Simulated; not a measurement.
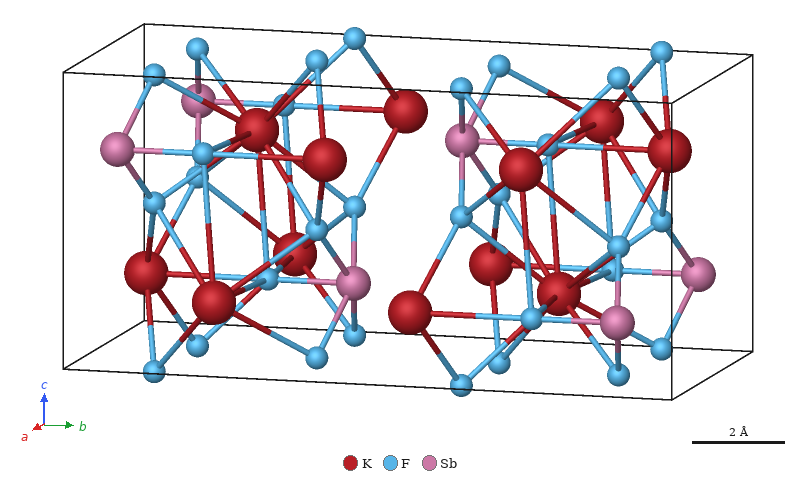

Ball-and-stick drawing of the structure, looking slightly off an axis. The conventional unit cell is outlined; an atom on or near a face, edge or corner is repeated at each equivalent position. Cell: a = 6.34 Å, b = 13.86 Å, c = 6.59 Å, α = 90.00°, β = 90.00°, γ = 90.00°.

Provenance: a structure as deposited in the Crystallography Open Database, scaled to 103.6 % of the listed volume; not relaxed. A calculation with the program used it as input.

**Give a description of the structure.**

The stoichiometry is K2SbF5. It is base-centred orthorhombic, space group Cmcm (No. 63). The cell has 32 atoms, namely 8 K, 4 Sb, 20 F. Coordination numbers (contacts within bonding distance): K 5 to 12 (mean 8.5), Sb 5 and F 4 to 6 (mean 4.4).

Results below were computed with an electronic-structure code, DFT, PAW plane waves, PBE; the settings were a cutoff energy of 420 eV, k-points about 0.24 Å⁻¹ apart, Fermi-Dirac smearing of 0.1 eV, no spin polarisation.

**Predict the gap.**

An insulator at this level, with a gap of 4.83 eV on the k-mesh.

**Predict the Bader charges.**

K +0.90 e; Sb +2.11 e; F -0.79 to -0.75 e.

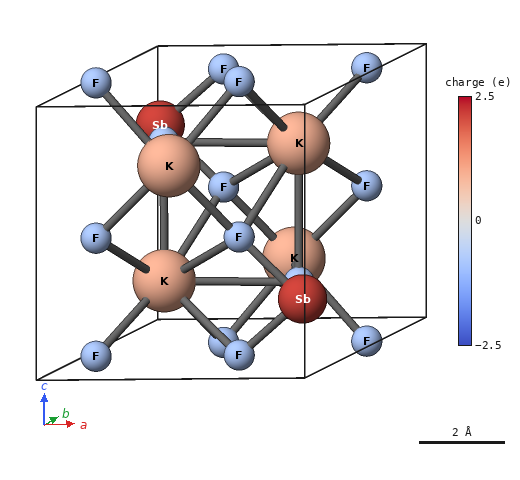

The atoms coloured by those charges. The run's cell of 16 atoms is drawn, so axes and origin can differ from the first picture.

**Does the calculation find this structure at rest?**

No. The largest force is 0.87 eV/Å, on F. The pressure is 2.2 GPa, so the cell would expand.

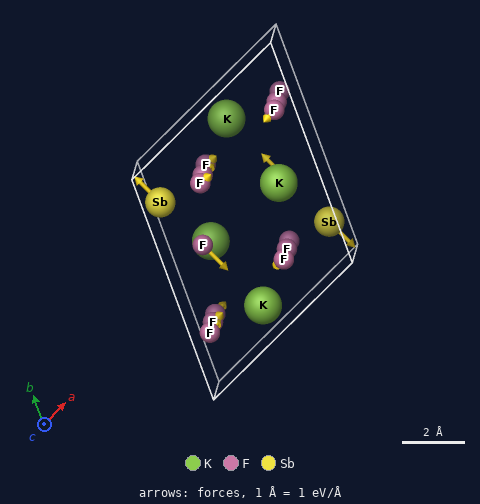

The forces as arrows. The run's cell of 16 atoms is drawn, so axes and origin can differ from the first picture.

Cost: the run behind this (16 atoms in its input) took 2.1 min of wall time on one thread (processor not recorded). The program was a development build.
